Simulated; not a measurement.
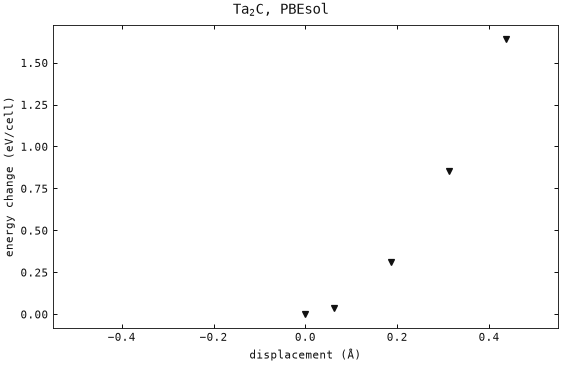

The plot gives the computed energy change against displacement for Ta₂C, space group P-3m1 (No. 164).

Structure:
```
CELL_PARAMETERS angstrom
3.09530 0.00000 0.00000
-1.54765 2.68061 0.00000
0.00000 0.00000 4.92108
ATOMIC_POSITIONS crystal
Ta 0.33333 0.66667 0.25288
Ta 0.66667 0.33333 0.74712
C 0.00000 0.00000 0.00000
```

Calculation: all atoms of one element of a crystal moved along a line, all else fixed, by plane-wave density functional theory with PAW datasets, free energies less that of the undisturbed cell; scalar-relativistic. Level: PBEsol, no spin polarisation.

- wave cutoff: 420 eV
- k mesh: 18×18×10
- occupations: Gaussian
- smearing width: 0.15 eV
- k shift: (0, 0, 0) (mesh steps)
- start: relaxed
- moved element: Ta
- direction: (0, 0, 1) (Cartesian unit vector)

The points at displacement −0.375, −0.125, 0.25 and 0.5 follow from computed ones by symmetry.

The points at displacement −0.5000 Å, −0.3750 Å, −0.2500 Å, −0.1250 Å, 0.1250 Å, 0.2500 Å, 0.3750 Å and 0.5000 Å are left out of the plot. What values does the calculation give there?

| displacement (Å) | energy change (eV/cell) |
| --- | --- |
| −0.5000 | 2.11 |
| −0.3750 | 1.22 |
| −0.2500 | 0.55 |
| −0.1250 | 0.14 |
| 0.1250 | 0.14 |
| 0.2500 | 0.55 |
| 0.3750 | 1.22 |
| 0.5000 | 2.11 |

Time and hardware: 9 of the runs behind this (PBEsol single point; inputs of 3 atoms) took 1.7 to 18 s of wall time each (median 12 s), on 1 to 2 threads of AMD EPYC 9R45 (Zen 5) or Intel Xeon Platinum 8488C (Sapphire Rapids). The hosts were shared with other jobs. The program was a development build.
